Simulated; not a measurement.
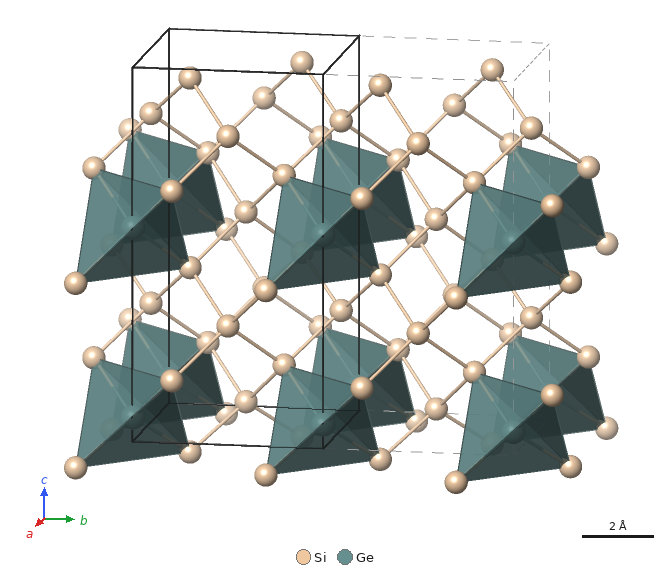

An orthographic polyhedral view of the structure, slightly off an axis. 1×2×1 cells are drawn; the solid outline is the simulation cell. Some neighbours outside the box are added.

The input file of the run:
```yaml
crystal:
  lattice:
    - [0.0, -5.4591768537, 0.0]
    - [0.0, 0.0, -5.4591768537]
    - [10.7683537074, 0.0, 0.0]
  atoms:
    - { symbol: Si, position: [0.7474023192, 0.7474023192, 0.69905266] }
    - { symbol: Si, position: [0.7474023192, 0.7474023192, 0.192087807] }
    - { symbol: Si, position: [0.5, 0.5, 0.5709945139] }
    - { symbol: Si, position: [0.5, 0.5, 0.0640296609] }
    - { symbol: Si, position: [0.5, 1.0, 0.8244769403] }
    - { symbol: Si, position: [0.5, 1.0, 0.3175120874] }
    - { symbol: Si, position: [1.0, 0.5, 0.8244769403] }
    - { symbol: Si, position: [1.0, 0.5, 0.3175120874] }
    - { symbol: Si, position: [0.7474023192, 0.2525976808, 0.9499012207] }
    - { symbol: Si, position: [0.7474023192, 0.2525976808, 0.4429363678] }
    - { symbol: Si, position: [0.2525976808, 0.7474023192, 0.9499012207] }
    - { symbol: Si, position: [0.2525976808, 0.7474023192, 0.4429363678] }
    - { symbol: Si, position: [0.2525976808, 0.2525976808, 0.69905266] }
    - { symbol: Si, position: [0.2525976808, 0.2525976808, 0.192087807] }
    - { symbol: Ge, position: [1.0, 1.0, 0.5709945139] }
    - { symbol: Ge, position: [1.0, 1.0, 0.0640296609] }
basis:
  ecutwfc: 420
kpoints:
  mp_grid: { grid: [6, 6, 3] }
hamiltonian:
  xc: pbesol
scf:
  occupations: { method: gaussian, width: 0.03 }
output:
  forces: true
  stress: true
  eigenvalues: true
```
Run as:
```sh
dft run input.yaml --threads 2 --pin off --max-ram 5120MiB --backend cpu --events-out ev --progress --plain --runs-dir out
```

Calculation details: DFT PBEsol, scalar-relativistic, plane waves, PAW; wavefunction cutoff 420 eV, the zone sampled with 6×6×3 points, Gaussian smearing of 0.03 eV, no spin polarisation.

Question: Is it conducting or gapped at this level?

Answer: A semiconductor at this level, with a gap of 0.21 eV on the k-mesh (the true edges may lie between mesh points, so the gap can be somewhat smaller).

Question: State the hydrostatic pressure.

Answer: The computed pressure is 1.4 GPa (compressed: it would expand). The stress isn't hydrostatic: its largest component is 2.1 GPa in size.

Provenance: a structure listed in the Materials Project. The crystal was then opened or pressed together across a cut. An electronic-structure calculation with the program was run on it.

At this level of theory the run's own cell isn't at rest (forces up to 1.2 eV/Å), so its distances can differ from those at equilibrium, the more so the softer the solid.

Timing: the PBEsol single point behind this (16 atoms in its input) needed 20 s on 2 threads of Intel Xeon Platinum 8175M (Skylake/Cascade Lake), with a peak memory of 0.77 GiB. The host was shared, so the time is rough. The program was a development build.
